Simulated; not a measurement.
**A series of single points on WS2**

System: WS2 (R3m, 3 atoms in the cell).
Method: Kohn-Sham DFT of a periodic cell, r2SCAN, built-in PAW, no spin polarisation.

The 5 runs differ only in the geometry, by an even scaling of the cell at fixed fractional positions. The structure derives from an entry of the Crystallography Open Database.

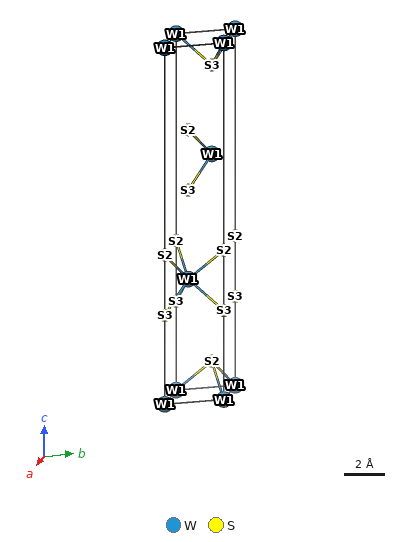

Figure 1. The structure of run 3 (ball-and-stick view of the cell 3 times as large as that of the calculation, set on its symmetry axes, seen slightly off an axis; atoms are numbered from 1 in the order of the input).

### Input of run 3
```yaml
crystal:
  lattice:
    - [1.579, 0.9116360751, 6.1633333333]
    - [-1.579, 0.9116360751, 6.1633333333]
    - [0.0, -1.8232721501, 6.1633333333]
  atoms:
    - { symbol: W, position: [0.0, 0.0, 0.0] }
    - { symbol: S, position: [0.581, 0.581, 0.581] }
    - { symbol: S, position: [0.7503, 0.7503, 0.7503] }
hamiltonian:
  xc: r2scan
  pseudopotentials: { kind: paw }
kpoints:
  mp_grid: { grid: [10, 10, 10] }
scf:
  occupations: { method: fermi_dirac, width: 0.05 }
output:
  forces: true
  stress: true
  eigenvalues: true
```

Command:
```bash
dft run input.yaml --threads 2 --pin off --max-ram 5632MiB --backend cpu --events-out ev --progress --plain --runs-dir out
```

Run 2 differs from it as follows:
```diff
-    - [1.579, 0.9116360751, 6.1633333333]
-    - [-1.579, 0.9116360751, 6.1633333333]
-    - [0.0, -1.8232721501, 6.1633333333]
+    - [1.5576595461, 0.8993151583, 6.0800348339]
+    - [-1.5576595461, 0.8993151583, 6.0800348339]
+    - [0.0, -1.7986303165, 6.0800348339]
```

### Results, with one run withheld

| run | volume per atom (Å³) | free energy per atom, from the lowest run given (meV) | pressure (GPa) | gap on the mesh (eV) |
| --- | --- | --- | --- | --- |
| 1 | 16.679 | 56.62 | 15.13 | 1.10 |
| 2 | 17.034 | ? | ? | ? |
| 3 | 17.744 | 0.00 | 2.57 | 1.17 |
| 4 | 18.454 | 3.31 | −3.84 | 1.20 |
| 5 | 18.809 | 14.90 | −6.57 | 1.21 |

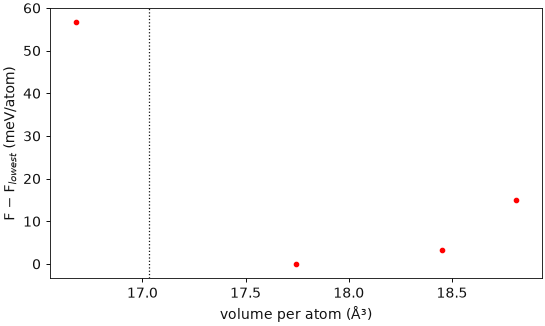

Figure 2. Free energy per atom of the runs given; the dotted line marks run 2.

What should run 2 give?

A quadratic polynomial in V^(−2/3) (the Birch–Murnaghan form), fitted to the 4 runs given, misses them by at most 0.05 meV per atom. With x = V^(−2/3) − 0.14619 Å⁻², it reads F = −1.6938 + 1335.9 x + 1.0003e+06 x² (meV per atom). At run 2 it gives 28.43 meV per atom, and the run itself gives 28.33. The slope of the fit gives a pressure −dF/dV of 10.48 GPa there, and the run prints 10.50 GPa. The fit has its minimum at 18.014 Å³ per atom, where V d²F/dV² gives 167 GPa. Cell shape and fractional positions are held, so this is the stiffness under even scaling; the relaxed bulk modulus wasn't computed and can be far lower in a crystal of layers, chains or molecules like this one. The gap on the mesh goes, without turning, from 1.10 eV in run 1 to 1.21 eV in run 5; run 2 has 1.13 eV. These are gaps of this functional on this mesh, which can miss the band edges; they aren't the measured gap.

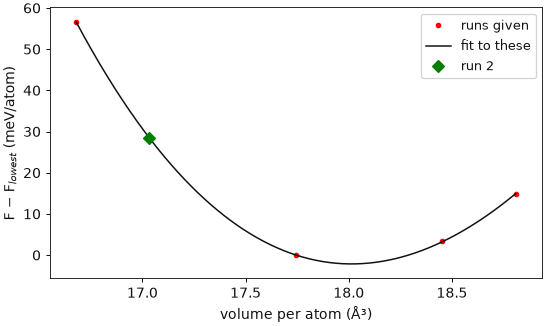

Figure 3. The fit and the withheld run.

### Output, shortened to warnings, some set-up lines, iterations and results (run 2)
```
Basis set: ecut = 500 eV, 1307 PW (Γ), FFT grids on a1−a3, a2−a3, a3, exchange–correlation on 96×96×192 points (64 copies of the dense FFT grid, shifted against one another)
Symmetry: 6 space group operations
k-points: 116 of 1000 (time reversal used)
Initial density: superposition of atomic densities (neutral atoms: chi_scale 0, normalization atom), corrected by the library's trained network
[...]
SCF iter   1: F=—  HF=-12211.450546 eV  |F-HF|=—  |Δ(HF+E_count)|=         —  Δρ=8.64e-3  dr2=2.61e-2  dr2_τ=9.86e-2  ethr=1.77e-3  ⟨swp⟩=6.0  Hψ=11868  notcnv=0
SCF iter   2: F=—  HF=-12211.532972 eV  |F-HF|=—  |Δ(HF+E_count)|=   8.24e-2  Δρ=6.08e-3  dr2=3.10e-2  dr2_τ=2.75e-3  ethr=1.00e-4  ⟨swp⟩=2.0  Hψ=4410  notcnv=0
SCF iter   3: F=—  HF=-12211.531672 eV  |F-HF|=—  |Δ(HF+E_count)|=   1.30e-3  Δρ=3.82e-3  dr2=1.02e-2  dr2_τ=7.01e-4  ethr=1.00e-4  ⟨swp⟩=2.1  Hψ=3226  notcnv=0
SCF iter   4: F=—  HF=-12211.531781 eV  |F-HF|=—  |Δ(HF+E_count)|=   1.08e-4  Δρ=1.82e-3  dr2=6.22e-4  dr2_τ=5.86e-5  ethr=3.90e-5  ⟨swp⟩=2.1  Hψ=2534  notcnv=0
SCF iter   5: F=—  HF=-12211.532539 eV  |F-HF|=—  |Δ(HF+E_count)|=   7.59e-4  Δρ=5.29e-4  dr2=1.29e-4  dr2_τ=7.72e-6  ethr=2.39e-6  ⟨swp⟩=2.4  Hψ=3157  notcnv=0
SCF iter   6: F=—  HF=-12211.532572 eV  |F-HF|=—  |Δ(HF+E_count)|=   3.25e-5  Δρ=1.41e-4  dr2=1.21e-5  dr2_τ=6.02e-7  ethr=4.98e-7  ⟨swp⟩=2.4  Hψ=2932  notcnv=0
SCF iter   7: F=—  HF=-12211.532565 eV  |F-HF|=—  |Δ(HF+E_count)|=   6.96e-6  Δρ=4.41e-5  dr2=3.62e-7  dr2_τ=4.29e-8  ethr=4.66e-8  ⟨swp⟩=2.0  Hψ=2947  notcnv=0
SCF iter   8: F=-12211.532566 eV  HF=-12211.532566 eV  |F-HF|=2.68e-8  |Δ(HF+E_count)|=   5.83e-7  Δρ=1.18e-5  dr2=3.25e-8  dr2_τ=2.43e-9  ethr=3.85e-10  ⟨swp⟩=7.5  Hψ=10633  …
SCF 1 converged in 8 iterations: F = -12211.532566 eV  dr2 = 3.25e-8
SCF converged after 8 iterations
Free energy (F): -12211.532566 eV
Harris-Foulkes:  -12211.532566 eV  (|F-HF|=2.68e-8)
Internal energy: -12211.532566 eV  (E = F + TS)
E sigma→0 (E₀):  -12211.532566 eV
Entropy (-TS):   -0.000000 eV (-0.000 meV/atom)
Fermi energy:    12.906790 eV
--- Per-component energies (eV) ---
  E_band       = -191.282632
  E_kinetic    = 671.906977
  E_local      = -1730.743004  (includes V_loc(G=0)·N_el)
  E_nonlocal   = 58.074554
  E_hartree    = 691.889501
  E_xc         = -435.293614
  E_vxc        = -452.720266  (∫ρ·V_xc dr)
  E_paw        = -9812.525442  (= ΣΔE_a)
  E_vpaw       = -143.917478  (= ΣTr[D̂ρ^β])
  E_aug_tail   = -0.000047  (compensation charges beyond the density's cutoff)
  E_vtau       = 22.334232  (kinetic-family band-sum trace: ∫τ·v_τ [+ j·A + Jᵃ·Aᵃ] dr)
  E_ewald      = -1654.034009
  E_core_change = -0.807482  (= ΣΔE_core)
  E_smearing   = -0.000000  (= −TS)
  E_closure    = 0.000000  (closes the sum)
  Σ components = -12211.532566   (vs F -12211.532566, Δ=0.00e0)
--- Forces (eV/Å), atoms counted from 1 ---
  atom   1  W      0.00000000    -0.00000000    -0.68168800
  atom   2  S      0.00000000    -0.00000000    -0.37921918
  atom   3  S      0.00000000     0.00000000     1.06090857
  max |Σ_I F_I| component: 1.38e-6 eV/Å
--- Stress (GPa, compression-positive) ---
       10.681113       0.000000       0.000000
        0.000000      10.681113      -0.000000
        0.000000      -0.000000      10.123518
  P = ⅓ Tr σ = 10.4952 GPa (104.952 kbar)
```

Notes: Spin–orbit coupling is left out, which matters for W.

Timing: 5 timed runs behind this (r2SCAN single point; inputs of 3 atoms) took 11 to 13 s of wall time each (median 11 s), on 2 threads of Arm Neoverse V2. The hosts were shared, and the program was a development build.
